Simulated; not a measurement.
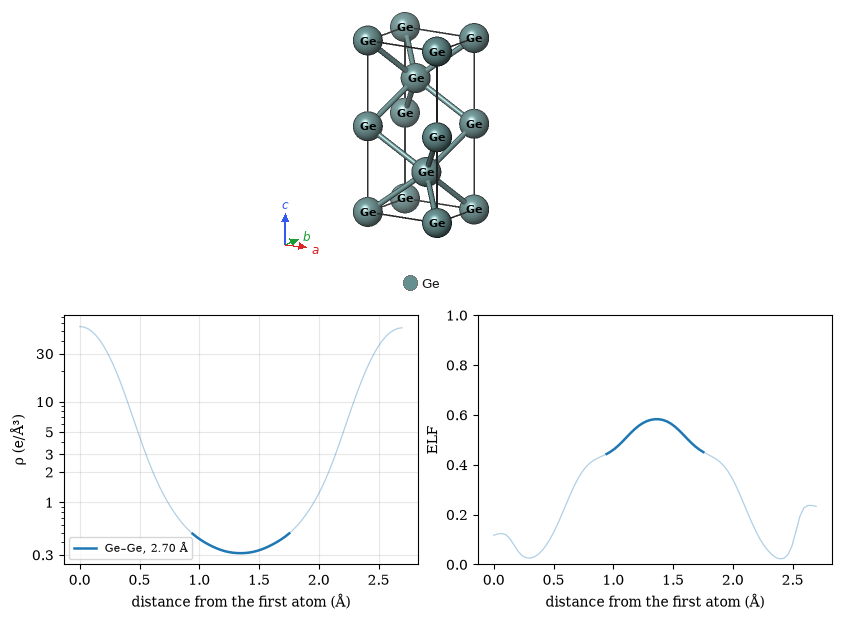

Ge. Valence pseudo-density and electron localisation function along straight lines between neighbouring atoms. Thin, pale parts lie inside the atomic spheres. The structure is drawn too.

Space group P6₃/mmc; a cell that goes back to a database of computed crystals (as listed there, or changed since), not necessarily the ambient phase.

Computed with DFT PBEsol, scalar-relativistic, plane waves, PAW.

Core electrons are frozen (PAW), and the valence fields are smoothed inside the atomic spheres.

Q: What can be read from the curves?

A: Ge–Ge (2.70 Å): the density is about 0.31 e/Å³ at the midpoint; the ELF reaches about 0.60 near the midpoint.

Time and hardware: a run of the PBEsol cell relaxation behind this took 3.7 min (wall time) on 2 threads of Intel Xeon Platinum 8488C (Sapphire Rapids). Shared host; development build.
